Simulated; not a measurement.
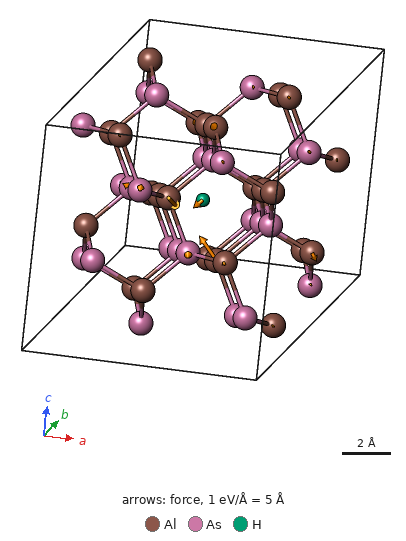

Starting geometry of a defect cell of composition Al24As24H (coarse preliminary run) with the computed forces as orange arrows. Style: ball-and-stick. Shown: the cell of the calculation (origin shifted), from a free direction.

Case: H interstitial, charge +0, atoms relaxed at the host's cell.

All numbers below come from DFT PBE, scalar-relativistic, plane waves, PAW. Set-up: plane-wave cutoff 420 eV; k-point mesh 1 × 1 × 1; occupations gaussian; smearing width 0.01 eV; collinear spin; atoms relaxed in a fixed cell; force threshold 0.025 eV/Å; at most 45 steps.

### Is this structure relaxed? If not, where do the atoms go?

It isn't relaxed: the largest force vector, on Al atoms, is 0.26 eV/Å. The final displacements follow the starting forces only in part (cosine between the two patterns 0.36). Over 7 geometry steps the energy falls by 0.167 eV per cell of the calculation. The largest force component goes from 0.26 to 0.0091 eV/Å. The largest move is that of the H atom, 0.97 Å along [−1 −1 −1]. By element the largest moves are H 0.97 Å, Al 0.10 Å, As 0.06 Å. The cell doesn't change. Near-neighbour distances that change, for instance: Al–As 2.478 → 2.520 Å, Al–As 2.478 → 2.471 Å. Among the angles between lasting bonds that change: Al–As–Al 109.3° → 102.8°, As–Al–As 109.3° → 113.7°, As–Al–As 109.3° → 106.3°.

Timing: the PBE relaxation behind this (49 atoms in its input) needed 1.9 min of wall time on 4 threads of Intel Xeon at 2.7 GHz, with a peak memory of 1.9 GiB. Command: `dft run input.yaml --threads 4 --pin off --max-ram 10240MiB --backend cpu --events-out ev --progress --plain --runs-dir out`. The machine was shared with other jobs. The program was a development build.
